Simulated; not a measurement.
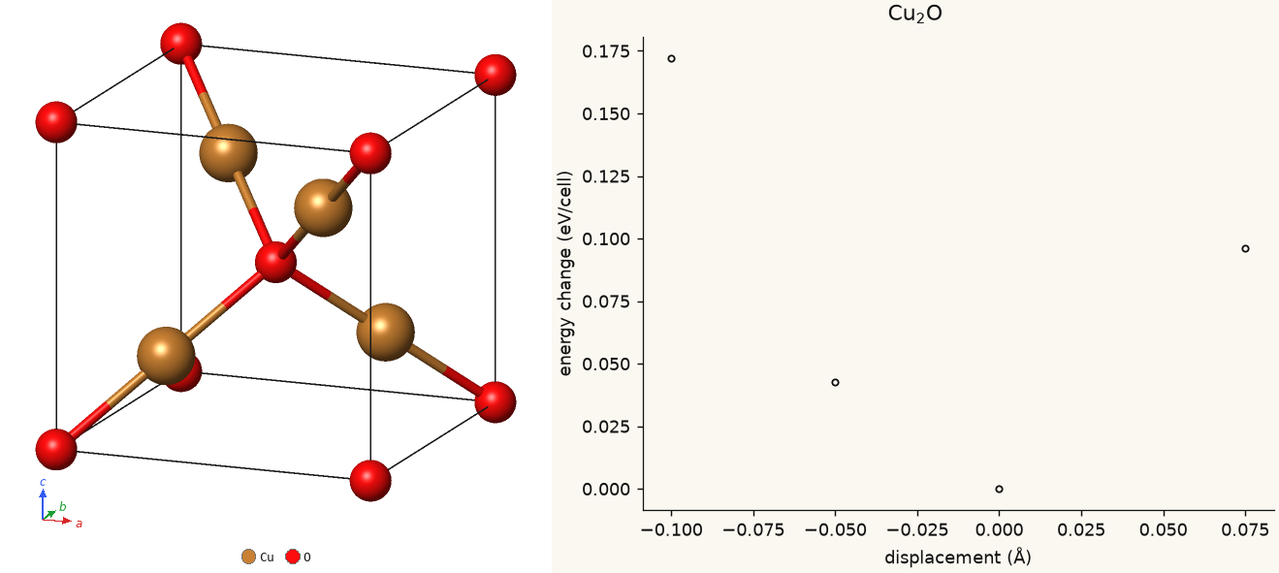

The plot gives the computed energy change against displacement for Cu₂O, space group Pn-3m (No. 224). The cell is drawn beside the plot.

Structure:
```
CELL_PARAMETERS angstrom
4.29824 0.00000 0.00000
0.00000 4.29824 0.00000
0.00000 0.00000 4.29824
ATOMIC_POSITIONS crystal
Cu 0.25000 0.25000 0.25000
Cu 0.25000 0.75000 0.75000
Cu 0.75000 0.75000 0.25000
Cu 0.75000 0.25000 0.75000
O 0.00000 0.00000 0.00000
O 0.50000 0.50000 0.50000
```

Method: all atoms of one element of a crystal moved along a line, all else fixed, by plane-wave density functional theory with PAW datasets, free energies less that of the undisturbed cell, pressure positive in compression; scalar-relativistic. Level: PBE, no spin polarisation.

wave cutoff 420 eV; k mesh 8×8×8; occupations Gaussian; smearing width 0.05 eV; k shift (0, 0, 0) (mesh steps); start relaxed; moved element O; direction (0.5774, 0.5774, 0.5774) (Cartesian unit vector).

From this curve and the settings, what does the calculation give for the force along the direction (sum over moved atoms), pressure and gap on the k mesh at the same points?

The force along the direction (sum over moved atoms) falls from 3.48 eV/Å at displacement −0.100 Å to −2.58 eV/Å at 0.075 Å, and changes sign near 0.000 Å. The pressure goes from 0.803 GPa at displacement −0.100 Å to 0.451 GPa at 0.075 Å, not monotonically, with a low of 0.005 GPa at 0.000 Å. The gap on the k mesh stays open and runs from 0.465 eV at displacement −0.100 Å to 0.470 eV at 0.075 Å, with its largest value, 0.476 eV, at 0.000 Å.

| displacement (Å) | force along the direction (sum over moved atoms) (eV/Å) | pressure (GPa) | gap on the k mesh (eV) |
| --- | --- | --- | --- |
| −0.100 | 3.48 | 0.803 | 0.465 |
| −0.050 | 1.71 | 0.203 | 0.473 |
| 0.000 | 0.00 | 0.005 | 0.476 |
| 0.075 | −2.58 | 0.451 | 0.470 |

Run times: 4 of the runs behind this (PBE single point; inputs of 6 atoms) took 21 to 68 s of wall time each, on one thread of Intel Xeon at 2.5 GHz (Skylake/Cascade Lake). Launch command: `dft run input.yaml --threads 1 --pin off --max-ram 2560MiB --backend cpu --events-out ev --progress --plain --runs-dir out`. The hosts were shared, and the program was a development build.
